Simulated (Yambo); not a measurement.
System: zincblende AlN, space group F-43m, 2 atoms in the primitive cell; cubic a = 4.368 Å. Starting point: PBEsol, PseudoDojo 0.4.1 SR PBEsol standard, no spin polarisation, no spin-orbit coupling, 6×6×6 k mesh, 1143 eV cutoff, fixed occupations (Yambo 5.3.0). Many-body step: HF with cutoff of exchange and Vxc 84 Ry.

In PBEsol the smallest gap over these k points is 3.19 eV, with direct gaps of 4.12 eV at Γ, 4.99 eV at X and 7.77 eV at L.

Q: What does HF give?

A: Over the k points that were corrected, the smallest gap goes from 3.19 eV in PBEsol (Γ to X) to 11.57 eV in HF (Γ to X), a change of +8.38 eV (+263 %). Counted from the valence top, the lowest empty level moves by +8.54 eV at Γ, +8.38 eV at X and +9.30 eV at L; over the 16 points that were corrected the shifts run from +8.38 to +9.75 eV: a spread of 1.37 eV on a mean of 9.03 eV, so one scissor shift doesn't describe this level. Only two empty levels a point were corrected, so a higher one could drop under them. The top filled level also moves against the valence top, by −0.63 eV at X. Down to 5.9 eV under the top, the filled levels drop by about 0.29 eV more for each eV of depth, so the valence band is stretched by about 29 %.

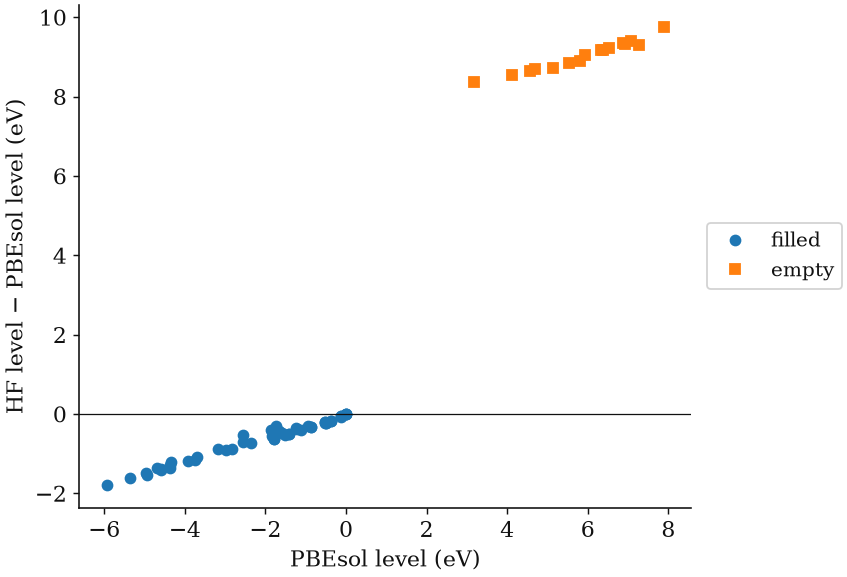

Change of each level from PBEsol to HF against its PBEsol energy, both sets counted from their own valence top. Levels over 8 eV under the top or 5 eV above the conduction bottom aren't drawn.

| k point | PBEsol direct gap (eV) | HF direct gap (eV) |
| --- | --- | --- |
| Γ | 4.12 | 12.66 |
| X | 4.99 | 14.00 |
| L | 7.77 | 17.28 |

Hartree-Fock has no screening and overstates gaps by far. The k mesh is thin for exact exchange. The usual form of AlN is wurtzite.

Cost: a run of the Yambo calculation behind this (2 atoms in its input) took 11 s of wall time on one thread of Arm Neoverse V2. The host was shared with other jobs. The ground-state run before it isn't counted.
